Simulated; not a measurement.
# ZnSe: what the fields show

The calculation's input:

```
crystal:
  lattice:
    - [0.0212470893, 2.8329452334, 2.8329452334]
    - [2.8329452334, 0.0212470893, 2.8329452334]
    - [2.8541923227, 2.8541923227, 0.0]
  atoms:
    - { symbol: Zn, position: [0.0, 0.0, 0.0] }
    - { symbol: Se, position: [0.75, 0.75, 0.75] }
basis:
  ecutwfc: 500
kpoints:
  mp_grid: { grid: [8, 8, 8] }
hamiltonian:
  xc: r2scan
scf:
  occupations: { method: gaussian, width: 0.05 }
output:
  forces: true
  stress: true
  eigenvalues: true
  write_density: true
  write_potential: true
  elf: true
  volumetric_format: npy
```

Command:

```sh
dft run input.yaml --threads 1 --pin off --max-ram 2560MiB --backend cpu --events-out ev --progress --plain --runs-dir out
```

Below, planes, directions and counts refer to the conventional cell (a = 3.98 Å, b = 4.04 Å, c = 5.67 Å, α = 90.00°, β = 90.00°, γ = 90.00°).

Space group Imm2; changed on purpose from its base cell (strain +0.0150 x Voigt [0, 0, 0, 0, 0, 1], atoms carried along).

Theory: DFT r2SCAN, scalar-relativistic, plane waves, PAW.

Core electrons are frozen (PAW), and the valence fields are smoothed inside the atomic spheres.

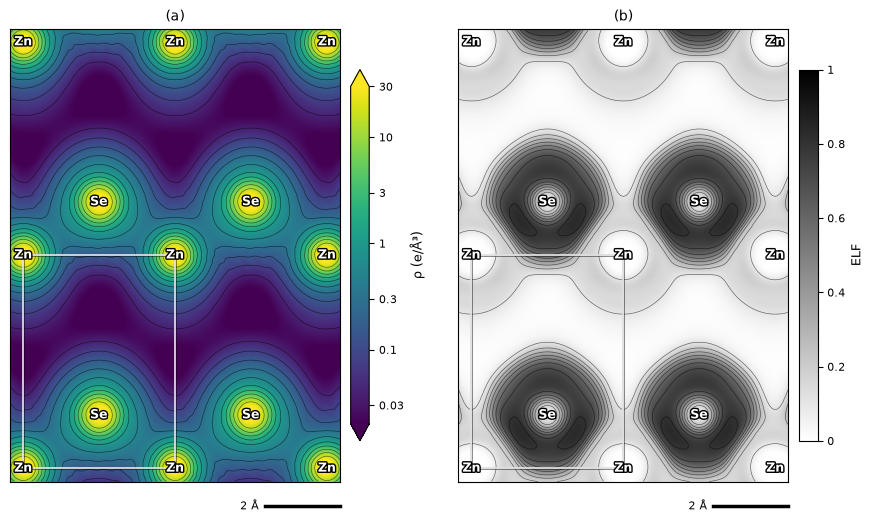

Figure 1. (a) valence charge density (pseudo); (b) electron localisation function on the (100) plane of the conventional cell.

Q: Interpret the plot.

A: The section cuts through Zn and Se sites. Zn–Se (2.47 Å): ρ at the midpoint is about 0.46 e/Å³; the ELF is about 0.60 at the midpoint. Between the atoms the lowest density in this plane is 0.01 e/Å³.

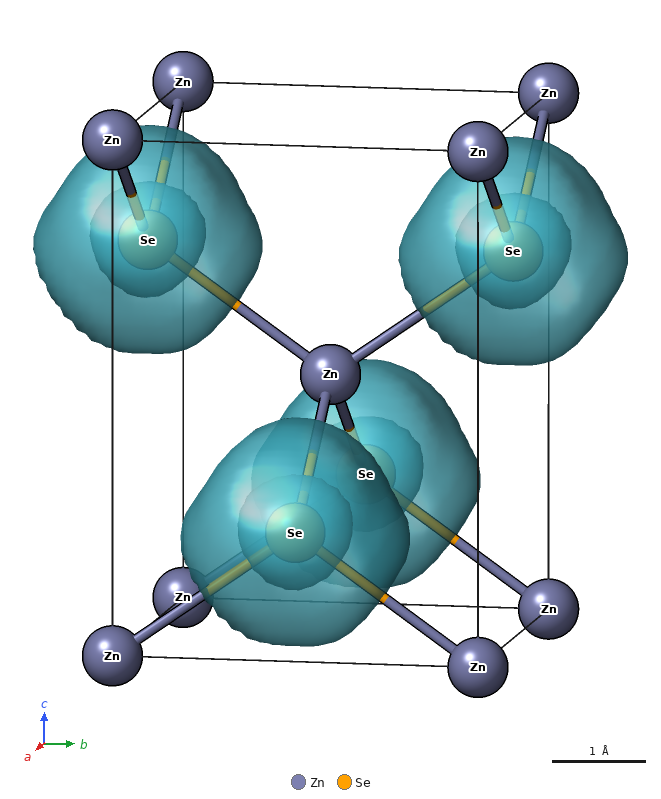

Figure 2. Isosurface of the electron localisation function at 0.7 (cyan), seen slightly off an axis. Core shells and regions of very low density are left out. Sticks mark near contacts.

Q: Describe the localisation domains.

A: The surface consists of two regions wrapped around Se (the valence shell of each), counted in one cell of 4 atoms. Any copies at cell faces, edges or corners count once. Profiles from the grid: Zn–Se (2.44 Å): the ELF is about 0.60 at the midpoint.

Q: Metal or insulator at this level of theory?

A: It is gapped, with a Kohn–Sham gap of 1.8 eV at the computed k-points, an upper bound to the gap of this method.

The r2SCAN single point behind this (2 atoms in its input) took 24 s of wall time on one thread of AMD EPYC 7R43 (Zen 3), with a peak memory of 0.58 GiB. The host was shared, so the time is rough. The program was a development build.
